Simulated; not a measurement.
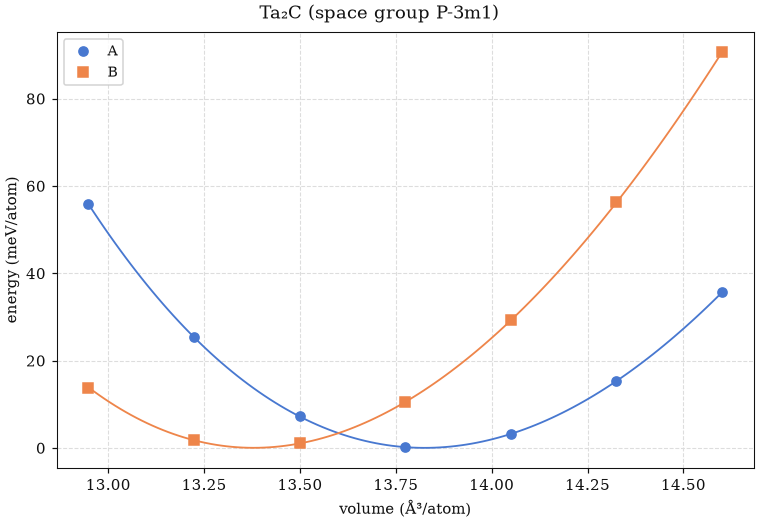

The figure shows the energy against volume, with one curve for each functional, for Ta₂C (space group P-3m1). The labels are replaced by letters. In alphabetical order the cases are: LDA; r2SCAN.

Method: plane-wave DFT, no spin polarisation; energies at scaled volumes of the given cell, shape and fractions fixed, counted from the fit's minimum, third-order Birch-Murnaghan fit. All runs: no spin polarisation.

- k mesh: 10×10×6
- occupations: Fermi–Dirac
- smearing width: 0.05 eV
- potentials: built-in PAW

Q: Which letter stands for which functional?

A: A: r2SCAN; B: LDA.

Note: the atomic fractions, and in a volume scan the shape, are frozen while scaling, which makes layered, chain and framework solids too stiff.

Time and hardware: 16 timed runs behind this (inputs of 3 atoms) needed 1.3 to 24 s of wall time each (median 2.9 s), on 2 threads of AMD EPYC 7R43 (Zen 3). The hosts were shared, and the program was a development build.
